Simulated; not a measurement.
```yaml
crystal:
  lattice:
    - [2.88559, 0.00000, 0.00000]
    - [0.00000, 2.88559, 0.00000]
    - [0.00000, 0.00000, 2.75216]
  atoms:
    - { symbol: Cu, position: [0.00000, 0.00000, 0.00000] }
    - { symbol: Cu, position: [0.50000, 0.50000, 0.50000] }
```

Space group I4/mmm; a cell that goes back to a database of computed crystals (as listed there, or changed since), not necessarily the ambient phase; computed pressure about 7 GPa in this cell.

These are results of Kohn-Sham DFT of a periodic cell, HSE06, built-in PAW, not measurements.

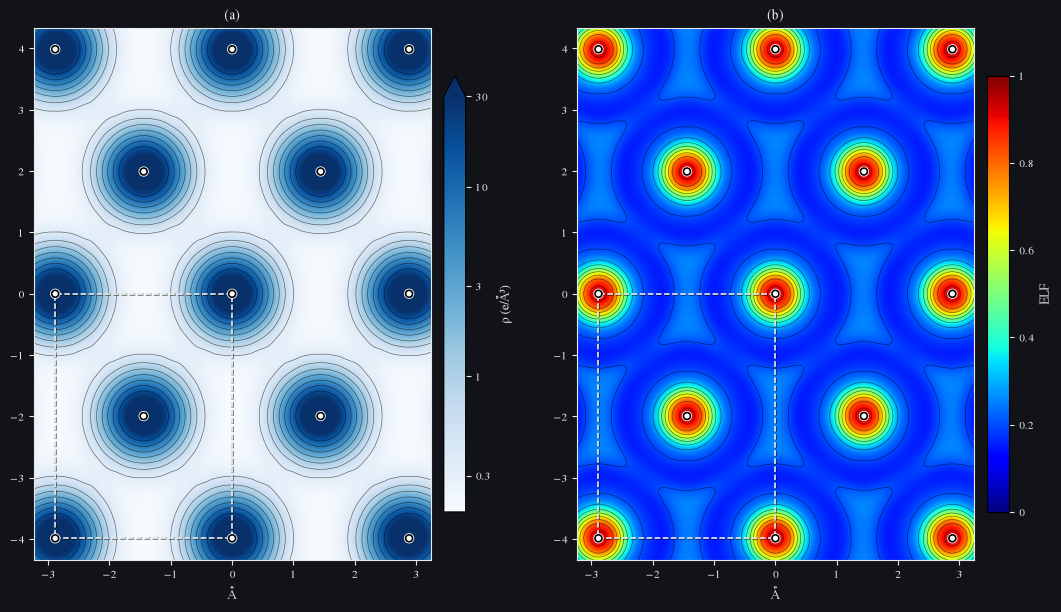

Cu. (a) valence charge density (pseudo); (b) electron localisation function on the (101) plane of the conventional cell. Circles mark the nuclei in the plane (Cu).

The density is the valence pseudo-density of a PAW calculation; it isn't the true density close to the nuclei.

Question: What does the map show?

Answer:
- The section cuts through Cu sites.
- Cu–Cu (2.46 Å): ρ is about 0.29 e/Å³ halfway; the ELF is about 0.20 at the midpoint: no localised pair shows between them.
- Between the atoms the lowest density in this plane is 0.19 e/Å³.
- The features right at Cu lie inside the PAW spheres, where the map follows smoothed inner orbitals and isn't to be read closely.

Run time: a run of the HSE06 single point behind this took 18 s of wall time on one NVIDIA H100 GPU, with 2 threads of AMD EPYC 7R13 (Zen 3). The host was shared, and the program was a development build.
